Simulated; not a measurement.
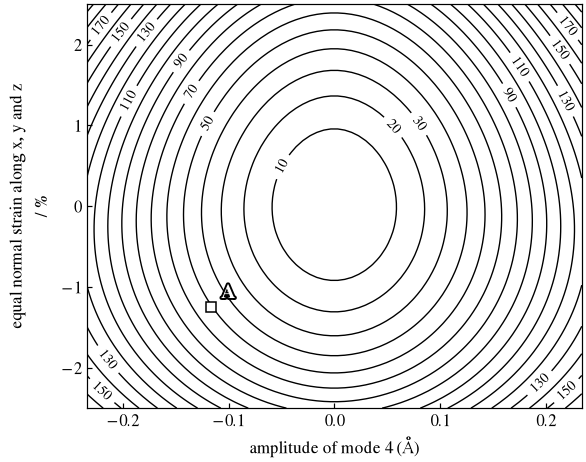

Ti (P6_3/mmc, No. 194; 2 atoms in the cell). The energy is mapped over a normal mode and a strain (zone-centre modes of the 2-atom cell of this scan) (x along [1 0 0], y along [1 2 0], z along [0 0 1] of the conventional cell). Coordinates scanned: (1) amplitude of mode 4 (125 cm⁻¹), largest displacement in the unstrained cell; (2) equal normal strain along x, y and z. Nothing is relaxed (the pattern is fixed in fractional coordinates). The scan uses a 5 × 5 grid; 15 points were computed and 10 follow by symmetry. Points are written as (first, second). Energies: meV per cell, counted from the lowest grid point. The calculation used DFT PBEsol, scalar-relativistic, plane waves, PAW. Settings: cutoff 520 eV, k-mesh 18×18×10 in the order of the run's cell vectors, gaussian smearing 0.15 eV, no spin polarisation.

The picture shows contour lines labelled in meV, the point A. Between grid points the surface is interpolated.

**Which way does the force act at A, and how strong is it?**

A, at (−0.117 Å, −1.25 %), is not a stationary point. The computed force is 520 meV for each Å towards larger values of the first coordinate and 27 meV for each 1 % towards larger values of the second coordinate.

PAW datasets: the set soft_1.

Run time: the run behind this (2 atoms in its input) took 11 min (wall time) on one thread of Arm Neoverse N1. Launch command: `dft run input.yaml --threads 1 --pin off --max-ram 2048MiB --backend cpu --events-out ev --progress --plain --runs-dir out`. The host was shared, and the program was a development build.
